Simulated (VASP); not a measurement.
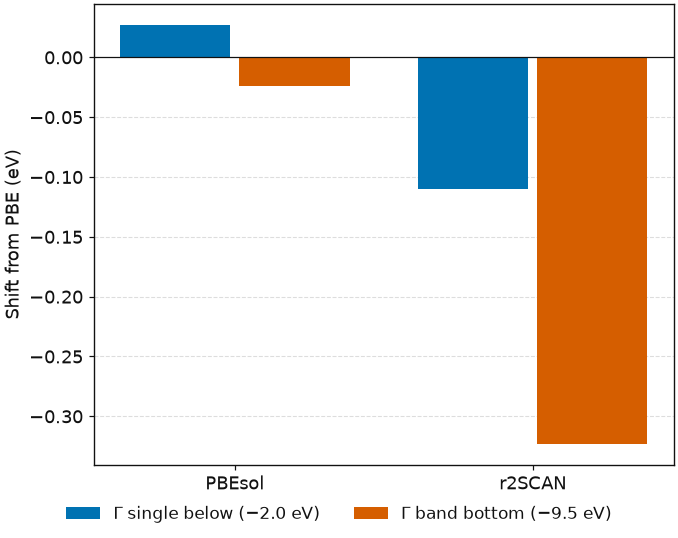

Levels near the Fermi level of Cu, space group I4/mmm, 1 atom in the primitive cell (a = 2.886 Å, c = 2.752 Å (tetragonal axes)), a metal, by three methods on one cell, as shifts from PBE. Each level is counted from the Fermi level of its run and named by k point, degeneracy (spin aside) and side; the legend gives its PBE energy; the band bottom is the lowest valence level above the core-like shells. The cell is at 8 GPa in PBE.

Q: Which method departs most from PBE, and how?

A: r2SCAN: it moves Γ single below by −0.11 eV and Γ band bottom by −0.32 eV. At these levels the other method stays within 0.03 eV of PBE.

Q: How does the occupied bandwidth compare?

A: The Fermi level lies 9.53 eV (PBE), 9.56 eV (PBEsol) and 9.86 eV (r2SCAN) above the band bottom.

| method | Γ single below (eV) | Γ band bottom (eV) |
| --- | --- | --- |
| PBE | −2.00 | −9.53 |
| PBEsol | −1.97 | −9.56 |
| r2SCAN | −2.11 | −9.86 |

Settings. PBE: VASP PAW PBE potentials, release 64 (Cu), 13×13×13 k mesh, 520 eV cutoff, Fermi-Dirac smearing of 0.05 eV (VASP). PBEsol: VASP PAW PBE potentials, release 64 (Cu), 13×13×13 k mesh, 520 eV cutoff, Fermi-Dirac smearing of 0.05 eV (VASP). r2SCAN: VASP PAW PBE potentials, release 64 (Cu), 13×13×13 k mesh, 520 eV cutoff, Fermi-Dirac smearing of 0.05 eV (VASP 6.6.1). No run carries moments or holds spin-orbit coupling.

This isn't the form of Cu at room conditions, which is fcc. PBEsol and r2SCAN: the PAW data sets were made with another functional. The Fermi levels are those of this mesh and smearing.

Wall-clock times: PBE single point, 9.7 s on one MPI rank of AMD EPYC 9R45 (Zen 5); PBEsol single point, 18 s on one MPI rank of Intel Xeon Platinum 8259CL (Skylake/Cascade Lake); r2SCAN single point, 49 s on one MPI rank of Intel Xeon 6975P-C (Granite Rapids). Launch command: `mpirun -np 1 vasp_std > vasp.out`. Each time covers all that its run computed. The hosts were shared with other jobs.
